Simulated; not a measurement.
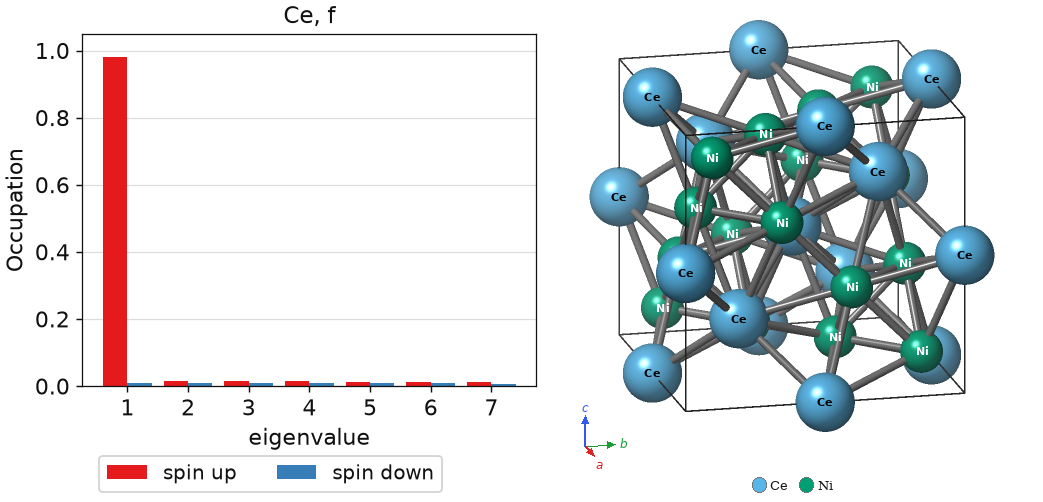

Write a caption with the findings.

Eigenvalues of the local occupation matrix of the f shell (Löwdin-orthogonalised atomic projectors). The structure is drawn too. System: CeNi2, space group Fd-3m, 6 atoms in the cell. Computed with an electronic-structure code: DFT with r2SCAN, PAW plane waves, Ueff = 3.85 eV on Ce f, spin-polarised, 6×6×6 k mesh, 500 eV cutoff, Fermi-Dirac smearing of 0.1 eV.

Counting eigenvalues over 0.6 as filled, Ce has 1 filled f state (f¹), 1 up and 0 down; the eigenvalues sum to 1.1.

The run may have settled in a state above the lowest, so this need not be the ground state.

Run time: the run behind this (6 atoms in its input) took 77 s of wall time on one thread (processor not recorded). The program was a development build.
